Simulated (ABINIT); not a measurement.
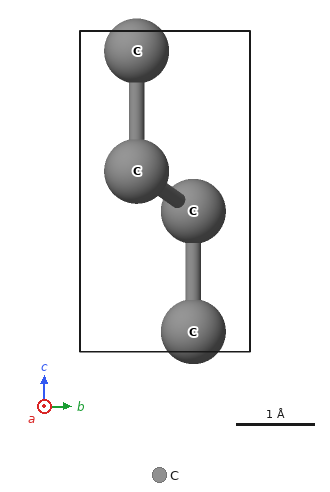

The starting structure (ball-and-stick view of the cell of the calculation, along the a axis). Near neighbours in the crystal (not all of them lie inside the picture): C has 4 C at 1.54 Å.

## Geometry relaxation of C (part 1 of 3)

- system: C (P6₃/mmc, 4 atoms in the cell)
- method: Kohn-Sham DFT of a periodic cell, r2SCAN, JTH PAW PBE v2.0, no spin polarisation (ABINIT 10.8.3)

The structure derives from an entry of the Crystallography Open Database.

What the program printed:
```
.Version 10.8.3 of ABINIT
 Symmetries : space group P6_3/m m c (#194); Bravais hP (primitive hexag.)
================================================================================
 Values of the parameters that define the memory need of the present run
     intxc =       0    ionmov =      22      iscf =      17    lmnmax =       8
     lnmax =       4     mgfft =      40  mpssoang =       2    mqgrid =    3001
     natom =       4  nloc_mem =       2    nspden =       1   nspinor =       1
    nsppol =       1      nsym =      24    n1xccc =       1    ntypat =       1
    occopt =       3   xclevel =       2
       mpw =        1044          nfft =       23040          nkpt =          76
Pmy_natom=         1
 PAW method is used; the additional fine FFT grid is defined by:
   mgfftf=        54    nfftf =     55296
================================================================================
================================================================================

--------------------------------------------------------------------------------
------------- Echo of variables that govern the present computation ------------
--------------------------------------------------------------------------------
 -outvars: echo values of preprocessed input variables --------
            acell      4.7660782589E+00  4.7660782589E+00  7.7830260169E+00 Bohr
              amu      1.20110000E+01
          chkprim           0
      chksymtnons           0
          dilatmx      1.08000000E+00
             ecut      2.30000000E+01 Hartree
           ecutsm      5.00000000E-01 Hartree
           enunit           2
           ionmov          22
                       outvar_i_n : Printing only first  50 k-points.
              ixc     -497498
                       outvar_i_n : Printing only first  50 k-points.
         kptrlatt       12    0    0      0   12    0      0    0    7
          kptrlen      5.44811821E+01
            natom           4
            nband          12
            ngfft          24      24      40
          ngfftdg          32      32      54
             nkpt          76
            nstep         100
             nsym          24
            ntime          60
           ntypat           1
                       prtocc : prtvol=0, do not print more k-points.
           occopt           3
          optcell           2
        pawecutdg      4.50000000E+01 Hartree
          pawovlp     -1.0000000000E+00
         pawxcdev           0
           prtden           0
        prtebands           0
           prteig           0
          prtkden           1
            prtwf           0
            rprim      1.0000000000E+00  0.0000000000E+00  0.0000000000E+00
                      -5.0000000000E-01  8.6602540380E-01  0.0000000000E+00
                       0.0000000000E+00  0.0000000000E+00  1.0000000000E+00
          spgroup         194
           tolmxf      5.00000000E-04
           tolsym      1.00000000E-06
           tolvrs      1.00000000E-07
           tsmear      1.83746611E-03 Hartree
            typat      1  1  1  1
          usekden           1
           useylm           1
                       outvars : Printing only first  50 k-points.
           xangst      1.2610499991E+00  7.2806755648E-01  3.8611874974E+00
                       2.5825260294E-17  1.4561351130E+00  1.8018874988E+00
                       1.2610499991E+00  7.2806755648E-01  2.3167124984E+00
                       2.5825260294E-17  1.4561351130E+00  2.5741249983E-01
            xcart      2.3830391294E+00  1.3758482829E+00  7.2965868908E+00
                       4.8802669086E-17  2.7516965658E+00  3.4050738824E+00
                       2.3830391294E+00  1.3758482829E+00  4.3779521345E+00
                       4.8802669086E-17  2.7516965658E+00  4.8643912606E-01
             xred      6.6666666667E-01  3.3333333333E-01  9.3750000000E-01
                       3.3333333333E-01  6.6666666667E-01  4.3750000000E-01
                       6.6666666667E-01  3.3333333333E-01  5.6250000000E-01
                       3.3333333333E-01  6.6666666667E-01  6.2500000000E-02
            znucl        6.00000

================================================================================

 chkinp: Checking input parameters for consistency.

================================================================================
== DATASET  1 ==================================================================

--- !DatasetInfo
iteration_state: {dtset: 1, }
dimensions: {natom: 4, nkpt: 76, mband: 12, nsppol: 1, nspinor: 1, nspden: 1, mpw: 1044, }
cutoff_energies: {ecut:  23.0, pawecutdg:  45.0, }
electrons: {nelect:   1.60000000E+01, charge:   0.00000000E+00, occopt:   3.00000000E+00, tsmear:   1.83746611E-03, }
meta: {optdriver: 0, ionmov: 22, optcell: 2, iscf: 17, paral_kgb: 0, }
...

 Real(R)+Recip(G) space primitive vectors, cartesian coordinates (Bohr,Bohr^-1):
 R(1)=  4.7660783  0.0000000  0.0000000  G(1)=  0.2098161  0.1211374  0.0000000
 R(2)= -2.3830391  4.1275448  0.0000000  G(2)=  0.0000000  0.2422748  0.0000000
 R(3)=  0.0000000  0.0000000  7.7830260  G(3)=  0.0000000  0.0000000  0.1284847
 Unit cell volume ucvol=  1.5310926E+02 bohr^3
 Angles (23,13,12)=  9.00000000E+01  9.00000000E+01  1.20000000E+02 degrees

 Coarse grid specifications (used for wave-functions):

 getcut: wavevector=  0.0000  0.0000  0.0000  ngfft=  24  24  40
         ecut(hartree)=     26.827   => boxcut(ratio)=   2.15972

 Fine grid specifications (used for densities):

 getcut: wavevector=  0.0000  0.0000  0.0000  ngfft=  32  32  54
         ecut(hartree)=     52.488   => boxcut(ratio)=   2.05870

--- Pseudopotential description ------------------------------------------------
- pspini: atom type   1  psp file is ./C.GGA_PBE-JTH.xml
 Pseudopotential format is: paw10
 basis_size (lnmax)=  4 (lmn_size=  8), orbitals=   0   0   1   1
 Spheres core radius: rc_sph= 1.50736703
 Shapefunction is SIN type: shapef(r)=[sin(pi*r/rshp)/(pi*r/rshp)]**2
 Radius for shape functions =  1.30052589
 Compensation charge density is not taken into account in XC energy/potential

   2.79953365E+02                                ecore*ucvol(ha*bohr**3)
--------------------------------------------------------------------------------

================================================================================

=== [ionmov=22] Limited-memory Broyden-Fletcher-Goldfarb-Shanno method
================================================================================

--- Iteration: ( 1/60) Internal Cycle: (1/1)
--------------------------------------------------------------------------------

---SELF-CONSISTENT-FIELD CONVERGENCE--------------------------------------------

--- !BeginCycle
iteration_state: {dtset: 1, itime: 1, icycle: 1, }
solver: {iscf: 17, nstep: 100, nline: 4, wfoptalg: 10, }
tolerances: {tolvrs: 1.00E-07, }
...

     iter   Etot(hartree)      deltaE(h)  residm     nres2
 ETOT  1  -22.336684237424    -2.234E+01 1.718E-01 2.139E+01
 ETOT  2  -22.270132315496     6.655E-02 9.090E-03 3.121E+00
 ETOT  3  -22.266431394922     3.701E-03 1.548E-03 4.049E-02
 ETOT  4  -22.266581633144    -1.502E-04 3.593E-03 3.435E-03
 ETOT  5  -22.266579688296     1.945E-06 1.017E-03 3.259E-05
 ETOT  6  -22.266579877445    -1.891E-07 1.391E-03 6.521E-07
 ETOT  7  -22.266579877098     3.474E-10 3.394E-04 1.235E-08

 At SCF step    7       nres2   =  1.23E-08 < tolvrs=  1.00E-07 =>converged.

Result for kinetic energy density :

--------------------------------------------------------------------------------
 Total kinetic energy density [Ha/Bohr^3]
)     Maximum=    8.0978E-01  at reduced coord.    0.6875    0.3438    0.9444
)     Minimum=    1.1877E-02  at reduced coord.    0.0000    0.0000    0.2407
   Integrated=    1.3826E+01
--------------------------------------------------------------------------------

 Cartesian components of stress tensor (hartree/bohr^3)
  sigma(1 1)=  2.00450977E-04  sigma(3 2)=  0.00000000E+00
  sigma(2 2)=  2.00450977E-04  sigma(3 1)=  0.00000000E+00
  sigma(3 3)= -6.87631771E-04  sigma(2 1)=  0.00000000E+00

--- !ResultsGS
iteration_state: {dtset: 1, itime: 1, icycle: 1, }
comment   : Summary of ground state results
lattice_vectors:
- [  4.7660783,   0.0000000,   0.0000000, ]
- [ -2.3830391,   4.1275448,   0.0000000, ]
- [  0.0000000,   0.0000000,   7.7830260, ]
lattice_lengths: [   4.76608,    4.76608,    7.78303, ]
lattice_angles: [ 90.000,  90.000, 120.000, ] # degrees, (23, 13, 12)
lattice_volume:   1.5310926E+02
convergence: {deltae:  3.474E-10, res2:  1.235E-08, residm:  3.394E-04, diffor: null, }
etotal    :  -2.22665799E+01
entropy   :   0.00000000E+00
fermie    :   4.68178423E-01
cartesian_stress_tensor: # hartree/bohr^3
- [  2.00450977E-04,   0.00000000E+00,   0.00000000E+00, ]
- [  0.00000000E+00,   2.00450977E-04,   0.00000000E+00, ]
- [  0.00000000E+00,   0.00000000E+00,  -6.87631771E-04, ]
pressure_GPa:   2.8120E+00
xred      :
- [  6.6667E-01,   3.3333E-01,   9.3750E-01,  C]
- [  3.3333E-01,   6.6667E-01,   4.3750E-01,  C]
- [  6.6667E-01,   3.3333E-01,   5.6250E-01,  C]
- [  3.3333E-01,   6.6667E-01,   6.2500E-02,  C]
cartesian_forces: # hartree/bohr
- [ -5.78519395E-26,  -1.33603331E-25,  -3.45525673E-03, ]
- [  3.61574622E-26,   7.93269779E-26,  -3.45525673E-03, ]
- [ -7.23149243E-27,  -6.26265615E-26,   3.45525673E-03, ]
- [  2.89259697E-26,   1.16902915E-25,   3.45525673E-03, ]
force_length_stats: {min:   3.45525673E-03, max:   3.45525673E-03, mean:   3.45525673E-03, }
...

 Integrated electronic density in atomic spheres:
 ------------------------------------------------
 Atom  Sphere_radius  Integrated_density
    1        1.50737          2.65761020
    2        1.50737          2.65761020
    3        1.50737          2.65761020
    4        1.50737          2.65761020

---OUTPUT-----------------------------------------------------------------------

 Cartesian coordinates (xcart) [bohr]
  2.38303912945000E+00  1.37584828290209E+00  7.29658689084375E+00
  4.88026690855421E-17  2.75169656580418E+00  3.40507388239375E+00
  2.38303912945000E+00  1.37584828290209E+00  4.37795213450625E+00
  4.88026690855421E-17  2.75169656580418E+00  4.86439126056250E-01
 Reduced coordinates (xred)
  6.66666666666666E-01  3.33333333333333E-01  9.37500000000000E-01
  3.33333333333333E-01  6.66666666666666E-01  4.37500000000000E-01
  6.66666666666666E-01  3.33333333333333E-01  5.62500000000000E-01
  3.33333333333333E-01  6.66666666666666E-01  6.25000000000000E-02
 Cartesian forces (fcart) [Ha/bohr]; max,rms= 3.45526E-03 1.99489E-03 (free atoms)
 -5.78519394506641E-26 -1.33603331257531E-25 -3.45525673069692E-03
  3.61574621566650E-26  7.93269779341588E-26 -3.45525673069692E-03
 -7.23149243133301E-27 -6.26265615269675E-26  3.45525673069692E-03
  2.89259697253320E-26  1.16902914850339E-25  3.45525673069692E-03
 Gradient of E wrt nuclear positions in reduced coordinates (gred)
  2.75726870851009E-25  4.13590306276514E-25  2.68923530300829E-02
 -1.72329294281881E-25 -2.41261011994633E-25  2.68923530300829E-02
  3.44658588563761E-26  2.41261011994633E-25 -2.68923530300829E-02
 -1.37863435425505E-25 -4.13590306276514E-25 -2.68923530300829E-02
 Scale of Primitive Cell (acell) [bohr]
  4.76607825890000E+00  4.76607825890000E+00  7.78302601690000E+00
 Real space primitive translations (rprimd) [bohr]
  4.76607825890000E+00  0.00000000000000E+00  0.00000000000000E+00
 -2.38303912945000E+00  4.12754484870627E+00  0.00000000000000E+00
  0.00000000000000E+00  0.00000000000000E+00  7.78302601690000E+00
 Unitary Cell Volume (ucvol) [Bohr^3]=  1.53109258154902E+02
 Angles (23,13,12)= [degrees]
  9.00000000000000E+01  9.00000000000000E+01  1.19999999999554E+02
 Lengths [Bohr]
  4.76607825890000E+00  4.76607825896423E+00  7.78302601690000E+00
 Stress tensor in cartesian coordinates (strten) [Ha/bohr^3]
  2.00450977111920E-04  0.00000000000000E+00  0.00000000000000E+00
  0.00000000000000E+00  2.00450976675539E-04  0.00000000000000E+00
  0.00000000000000E+00  0.00000000000000E+00 -6.87631771370109E-04
 Total energy (etotal) [Ha]= -2.22665798770978E+01

--- Iteration: ( 2/60) Internal Cycle: (1/1)
--------------------------------------------------------------------------------

---SELF-CONSISTENT-FIELD CONVERGENCE--------------------------------------------

--- !BeginCycle
iteration_state: {dtset: 1, itime: 2, icycle: 1, }
solver: {iscf: 17, nstep: 100, nline: 4, wfoptalg: 10, }
tolerances: {tolvrs: 1.00E-07, }
...

     iter   Etot(hartree)      deltaE(h)  residm     nres2
 ETOT  1  -22.267456861552    -2.227E+01 1.482E+00 4.226E-01
 ETOT  2  -22.266814840956     6.420E-04 3.149E-03 4.472E-02
 ETOT  3  -22.266737145840     7.770E-05 1.929E-04 1.994E-03
 ETOT  4  -22.266736375229     7.706E-07 1.174E-04 1.228E-04
 ETOT  5  -22.266736459225    -8.400E-08 7.050E-05 3.783E-06
 ETOT  6  -22.266736453992     5.233E-09 4.894E-05 2.196E-07
 ETOT  7  -22.266736453863     1.297E-10 2.436E-05 1.245E-09

 At SCF step    7       nres2   =  1.24E-09 < tolvrs=  1.00E-07 =>converged.

Result for kinetic energy density :

--------------------------------------------------------------------------------
 Total kinetic energy density [Ha/Bohr^3]
)     Maximum=    8.0654E-01  at reduced coord.    0.6875    0.3438    0.9444
)     Minimum=    1.1834E-02  at reduced coord.    0.0000    0.0000    0.2407
   Integrated=    1.3778E+01
--------------------------------------------------------------------------------

 Cartesian components of stress tensor (hartree/bohr^3)
  sigma(1 1)= -6.28462234E-05  sigma(3 2)=  0.00000000E+00
  sigma(2 2)= -6.28462238E-05  sigma(3 1)=  0.00000000E+00
  sigma(3 3)=  2.59757418E-04  sigma(2 1)=  0.00000000E+00
```

The command was `mpirun --bind-to none -np 4 abinit run.abi > log 2>&1`.
